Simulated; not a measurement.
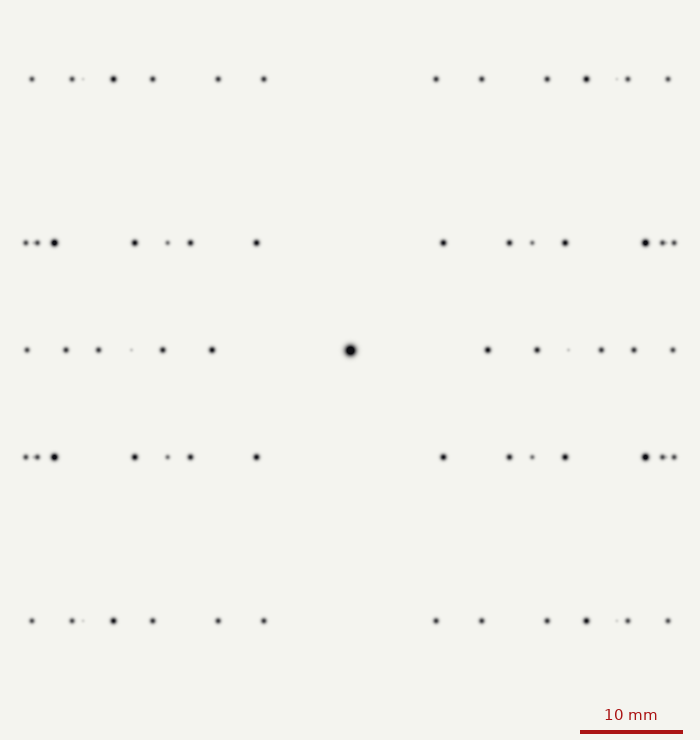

Simulated X-ray rotation photograph: Cu Kα radiation (λ = 1.5418 Å), cylindrical film of radius 30.0 mm unrolled, rotation axis vertical and normal to the beam, kinematic intensities without Lorentz or polarisation factors, the film spanning ±63° about the beam; spots down to d = 1.38 Å.

**Measure the layer lines and find the identity period along the axis.**

The first layer line lies 10.6 mm from the equator, so tan ν = 0.352, sin ν = 0.332 and the period is λ/sin ν = 4.64 Å. Further lines follow at 26.7 mm.

The crystal is CrF3, space group R-3c (No. 167), a = 4.638 Å, c = 13.172 Å (hexagonal axes). Structure: the input geometry of an electronic-structure calculation (not necessarily at equilibrium).

**About which axis was it rotated?**

About [100] (or an equivalent direction), whose length in the conventional cell is 4.638 Å.

The calculation behind this (8 atoms in its input) took 15 s on 2 threads (processor not recorded). The program was a development build.
